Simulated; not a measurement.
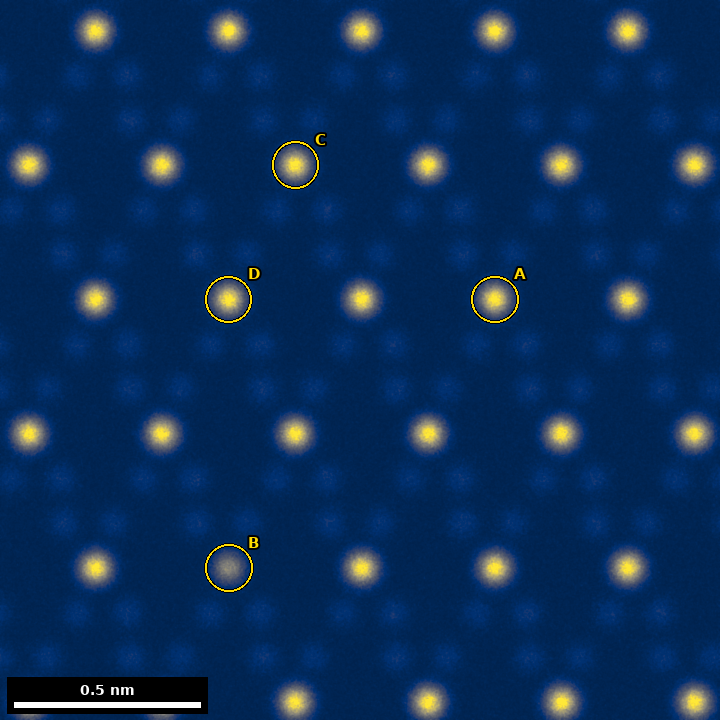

HAADF-like image of DyAl2Si2 (C2/m, No. 12) along [011]. Simulated incoherent Z contrast: every atom adds Z^1.6 spread by a probe of 0.63 Å full width; channelling and multiple scattering are left out. Shot noise was added.

The sample is 2 repeats (15.9 Å) thick. One point defect was put into the perfect crystal, without relaxing the atoms around it. Brightness is counted from the darkest point of the image. Host structure: the geometry relaxed with DFT, PAW plane waves, r2scan.

Question: Which ringed column holds the defect, and does it scatter more or less than its equals?

Answer: B; it scatters less. The column holds 2 atoms (Dy) through the sample, and one Dy site holds Al (an antisite), so its peak drops to about 55 % of that of its equals.

Time and hardware: the run behind this (10 atoms in its input) took 14 min (wall time) on 2 threads of Arm Neoverse N1, with a peak memory of 1.1 GiB. The host was shared with other jobs. The program was a development build.
